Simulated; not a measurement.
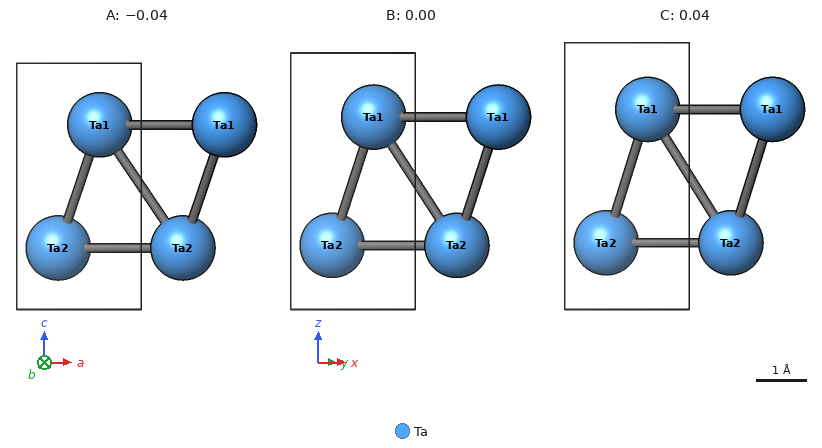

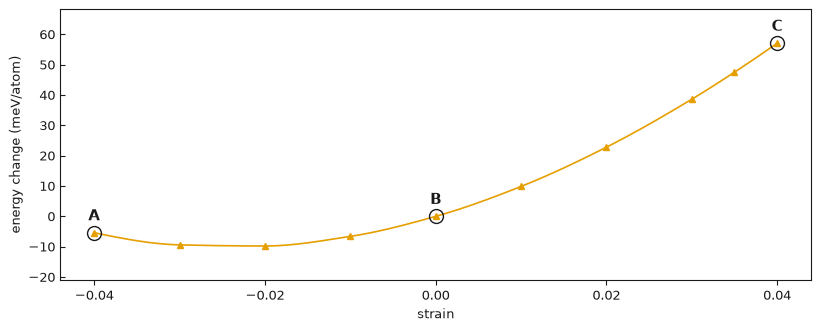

A scan of crystalline Ta (P6_3/mmc): the cell is strained along z alone, with the atoms kept at their fractional coordinates. x, y and z are the Cartesian axes of the input. The lettered frames are marked on the plot. The picture is a ball-and-stick view of the cell of the calculation, repeated 2 × 2 × 1 with one cell outlined, seen along the b axis.

These are results of DFT PBEsol, scalar-relativistic, plane waves, PAW, not measurements. (plane-wave cutoff 420 eV; k-point mesh 18 × 18 × 10; occupations gaussian; smearing width 0.15 eV; no spin polarisation). Energies (free energies at the smearing named) are counted from the cell as listed in its source, which wasn't relaxed.

> Read off the main features of the energy profile.

Of the computed points the lowest is at the strain −0.02, −9.8 meV/atom. At the ends of the scan the energy is −5.4 meV/atom (−0.04) and 57.1 meV/atom (0.04). The unrelaxed reference is under a pressure of −7.1 GPa, which tilts the curve. The distortion keeps the space group P6_3/mmc. At the strain −0.04 the cell of the drawing goes c 5.166 → 4.960 Å.

Run times: 10 of the runs behind this (PBEsol single point; inputs of 2 atoms) needed 4.7 to 6.6 s of wall time each (median 4.9 s), on one thread of Intel Xeon at 2.7 GHz. Launch command: `dft run input.yaml --threads 1 --pin off --max-ram 2560MiB --backend cpu --events-out ev --progress --plain --runs-dir out`. The hosts were shared with other jobs. The program was a development build.
